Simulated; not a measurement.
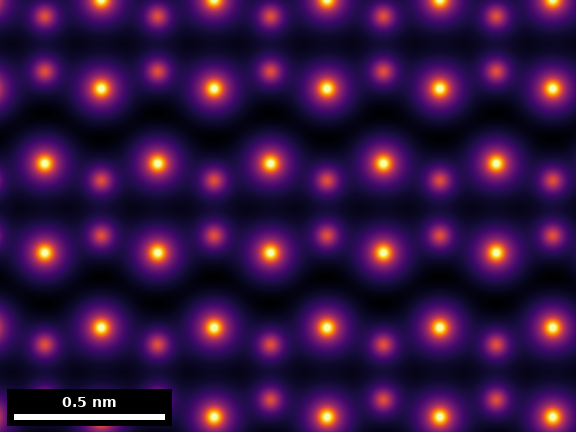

Projected-potential map of a crystal. Computed as the sum of neutral-atom potentials (tabulated electron scattering factors, B = 0.5 Å²) projected along the beam and smoothed by 0.25 Å; brighter is more positive. The display is stretched by a gamma of 0.6; percentages refer to the linear signal.

> What two-dimensional lattice does the image show, and how large is its cell?

The pattern repeats on a centred rectangular net of 3.7 × 10.9 Å.

> What is the plane group of the image?

c2mm: perpendicular mirror lines on a centred net, with further twofold points between them.

> How many columns does the smallest repeating cell hold, and how many levels of brightness?

4 columns in the primitive cell of 20.3 Å², with 2 levels of brightness (about 100, 40 % of the brightest, counted from the darkest point).

The crystal is ThCo (Cmcm, No. 63) seen along [001]. Model: the geometry given to an electronic-structure calculation, possibly off equilibrium.

Cost: the run behind this (4 atoms in its input) took 41 s of wall time on 2 threads of Arm Neoverse V2, with a peak memory of 0.65 GiB. The host was shared with other jobs. The program was a development build.
